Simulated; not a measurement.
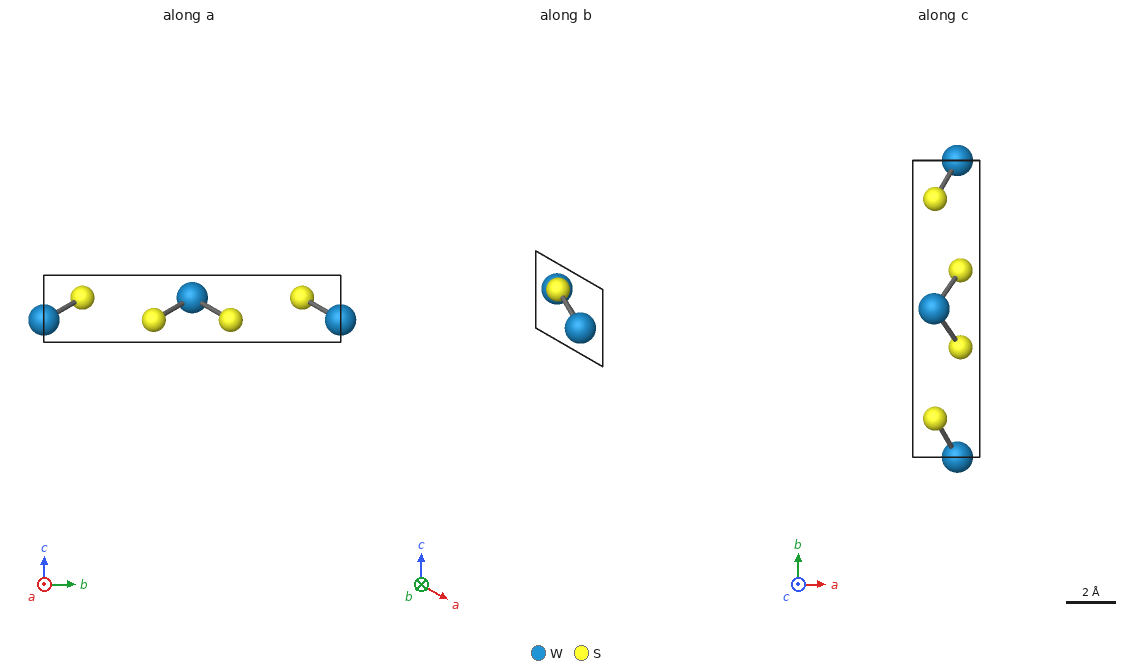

We look at a ball-and-stick model of the crystal along the a axis, along the b axis and along the c axis. Lines trace the edges of the conventional unit cell.

Cell: a = 3.15 Å, b = 12.14 Å, c = 3.15 Å, α = 90.00°, β = 120.00°, γ = 90.00°.

Q: What composition does the cell have?

A: WS2. The cell holds 2 W, 4 S, counting shared atoms by their share.

Q: Which of the 230 space groups is it?

A: Pm (No. 6), with W on 1b, W on 1a, S on 2c and S on 2c.

Q: What is the topology of the bonding, in broad terms?

A: The contacts within bonding distance build WS2 layers parallel to (010).

Origin of the cell: a structure as deposited in the Crystallography Open Database. The cell was then strained or its atoms displaced on purpose. The program was used for an electronic-structure calculation on it.

At this level of theory the run's own cell isn't at rest (forces up to 4.2 eV/Å), so its distances can differ from those at equilibrium, the more so the softer the solid.

Cost: a run of the PBE+D3(BJ) single point behind this (6 atoms in its input) took 26 s on 2 threads of Arm Neoverse V2, with a peak memory of 0.75 GiB. The host was shared, and the program was a development build.
